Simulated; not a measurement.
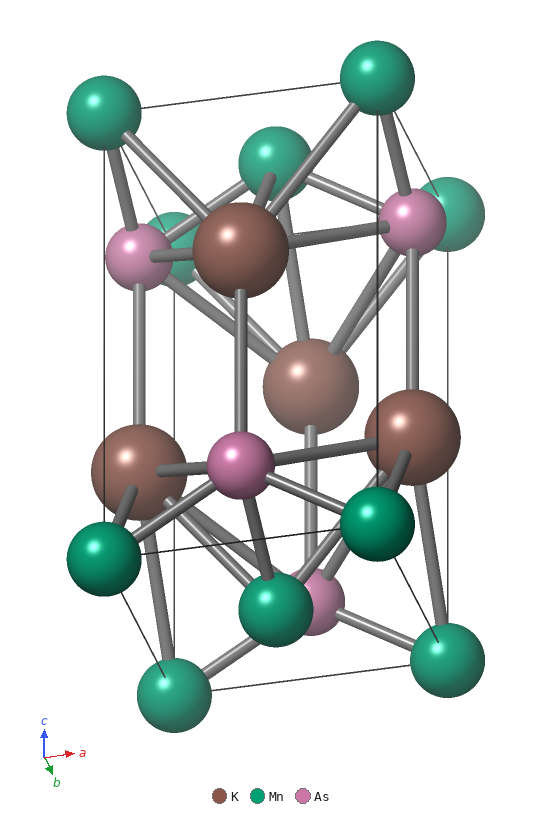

The image is a ball-and-stick drawing of a crystal, viewed from a general direction. The wireframe shows the conventional unit cell. Cell: a = 4.372 Å, b = 4.372 Å, c = 7.975 Å, α = 90.00°, β = 90.00°, γ = 90.00°.

Formula: KMnAs. The symmetry is that of P4/nmm (No. 129), on a primitive tetragonal lattice. It belongs to the family called PbFCl type. It has 6 atoms to the cell (2 K, 2 Mn, 2 As).

Its origin is a structure listed in the Materials Project. Earlier steps of the study may have refined or changed the cell and positions. The program was used for an electronic-structure calculation on it.

The PBE single point behind this (6 atoms in its input) took 56 s of wall time on 2 threads of Arm Neoverse V1, with a peak memory of 0.87 GiB. The host was shared, so the time is rough. The program was a development build.
